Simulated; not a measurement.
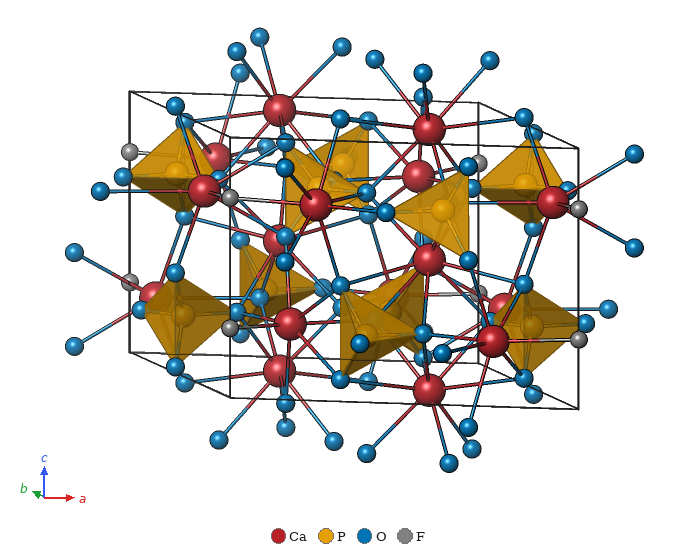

Shown here is a polyhedral view of the crystal, taken slightly off an axis. The conventional unit cell is outlined; an atom on or near a face, edge or corner is repeated at each equivalent position. Some atoms of the next cells are drawn as well.

Size of the cell: a = 9.48 Å, b = 9.48 Å, c = 6.94 Å, α = 90.00°, β = 90.00°, γ = 120.00°.

Connected in the drawing: Ca–F up to 2.93 Å, Ca–O up to 3.00 Å, O–P up to 2.01 Å (cut-off distances).

The composition is Ca$_{5}$P$_{3}$O$_{12}$F.

Which atoms are bonded to P?

Answer. Each P has four O in a tetrahedral arrangement at about 1.5 Å.

What lies around O?

Answer. Each O has three Ca and one P (about 2.4 to 2.8 Å to Ca, 1.6 Å to P).

How far does the bonding extend?

Answer. With all bonds counted the structure is a three-dimensional framework. Leaving out the bonds to Ca, what remains is separate PO4 groups.

Describe the polyhedral units and how they are joined.

Answer. The polyhedra are PO4 tetrahedra; they share no atoms with one another.

The cell started as a structure listed in the Materials Project. Earlier steps of the study may have refined or changed the cell and positions. An electronic-structure calculation with the program was run on it.

At this level of theory the cell isn't at rest (stretched, at -4 GPa), so its distances can differ from those at equilibrium, the more so the softer the solid.

The run behind this (42 atoms in its input) took 4.7 min (wall time) on one thread of Arm Neoverse V1. The command was `dft run input.yaml --threads 1 --pin off --max-ram 2560MiB --backend cpu --events-out ev --progress --plain --runs-dir out`. The host was shared, so the time is rough. The program was a development build.
